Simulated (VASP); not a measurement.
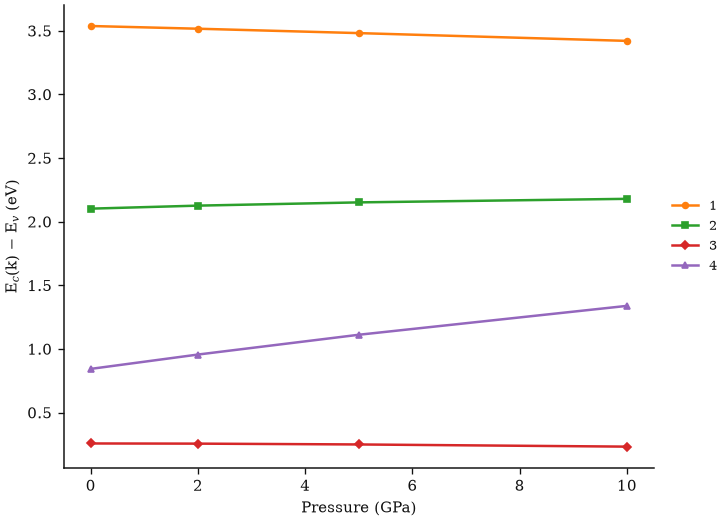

Lowest conduction level at each named k point, counted from the valence-band top at L. The curves are numbered.

System: rocksalt CdS, space group Fm-3m (No. 225), 2 atoms in the primitive cell. Cell and atoms are relaxed at each pressure; at 0 GPa, cubic a = 5.503 Å. VASP; PBE, VASP PAW PBE potentials, release 64 (Cd, S), no spin polarisation, no spin-orbit coupling, 8×8×8 k mesh, 600 eV cutoff.

**Which curve belongs to which k point: K, L, X and Γ?**

1 is L; 2 is K; 3 is X; 4 is Γ. X falls by 0.03 eV, Γ rises by 0.50 eV, K rises by 0.08 eV and L falls by 0.12 eV.

**Which of these conduction levels is lowest, and does that change?**

The lowest is the one at X, over the whole range, so among these points the gap stays indirect.

LDA, GGA and most meta-GGA functionals understate gaps. The usual form of CdS is wurtzite or zincblende.

Timing: 4 timed runs behind this (PBE cell relaxation; inputs of 2 atoms) took 27 to 68 s of wall time each, on one MPI rank of Intel Xeon Platinum 8259CL (Skylake/Cascade Lake). Launch command: `mpirun -np 1 vasp_std > vasp.out`. The hosts were shared with other jobs.
